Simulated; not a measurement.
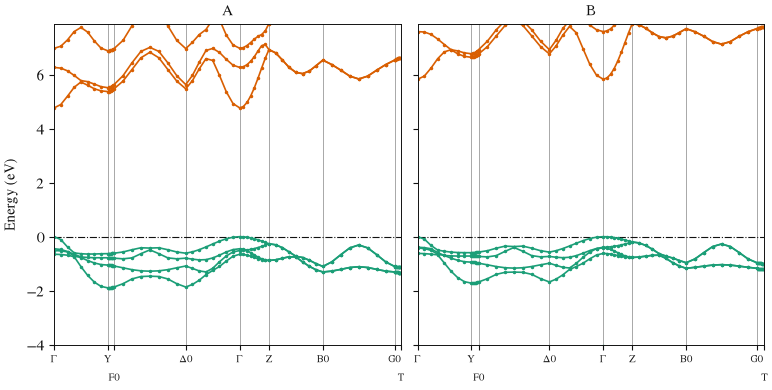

Band structures of two compounds with space group Cmc2_1 and 4 atoms in the cell that differ in one element, each in its own cell. Zero is the valence-band top, or the Fermi level for a metal. DFT, PBE, PAW with the program's default frozen-core files, scalar-relativistic, no spin polarisation.

Which panel is which compound? They are HCl and HBr.

A is HBr; B is HCl. Gaps along the path: HCl 5.83 eV (direct), at 19.8 Å³ per atom; HBr 4.77 eV (direct), at 23.4 Å³ per atom. Going from Cl to the heavier Br narrows the gap by 1.06 eV.

HCl and HBr: the atoms aren't at rest in this cell (largest force 1.7 eV/Å), so the relaxed material can differ.

Time and hardware: of two timed runs behind this (inputs of 4 atoms), the shorter took 52 s of wall time and the longer 60 s, on one thread (processor not recorded). The program was a development build.
